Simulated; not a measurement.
System: V.

How it was computed, with an electronic-structure code: structures of one element relaxed from several starts, energies per atom over the lowest found; plane waves with PAW datasets, scalar-relativistic, 0 K, zero pressure, differences under 4 meV/atom not resolved, mostly without spin and no moment found where it was tried; k meshes differ from cell to cell, which blurs steps of a few meV. Level: PBE.

- wave cutoff: 420 eV

The lowest cell of each common structure type is shown, the nine lowest types at most, among those that were run; symmetric cells are held by their symmetry and may be saddle points.

Describe the result: the energies of relaxed structures above the lowest found. The cases: fcc; A15; dhcp; 9R (Sm type); omega; bcc; simple hexagonal; hcp; beta-tin.

The lowest is bcc; among the types shown, next comes A15, from 47.6 meV/atom up. In rising order: bcc (0.0); A15 (47.6); omega (131.4); dhcp (237.3); fcc (243.7) and 9R (Sm type) (244.6), within 4 of each other; hcp (254.3); beta-tin (472.3) and simple hexagonal (474.8), within 4 of each other, in meV/atom.

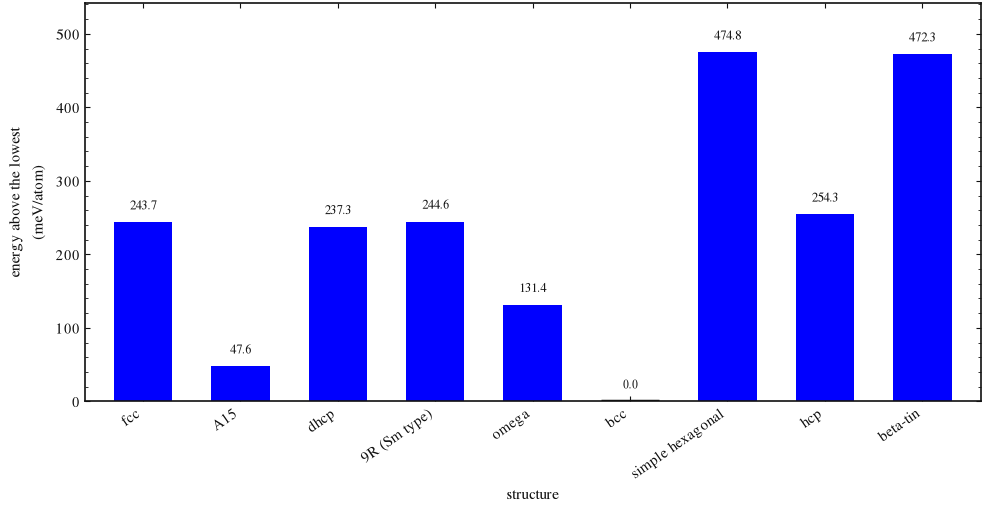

Keep in mind: the lowest cell of this level need not be the phase observed; 6 cells of other types, from 93 meV/atom up, lie in this range and aren't shown.

Run times: 22 timed runs behind this (PBE cell relaxation) took 8.2 s to 3.8 min of wall time each (median 65 s), on 1 to 4 threads of Arm Neoverse V1 or Intel Xeon at 2.7 GHz (where recorded). Some hosts were shared, so the times are rough. The program was a development build.
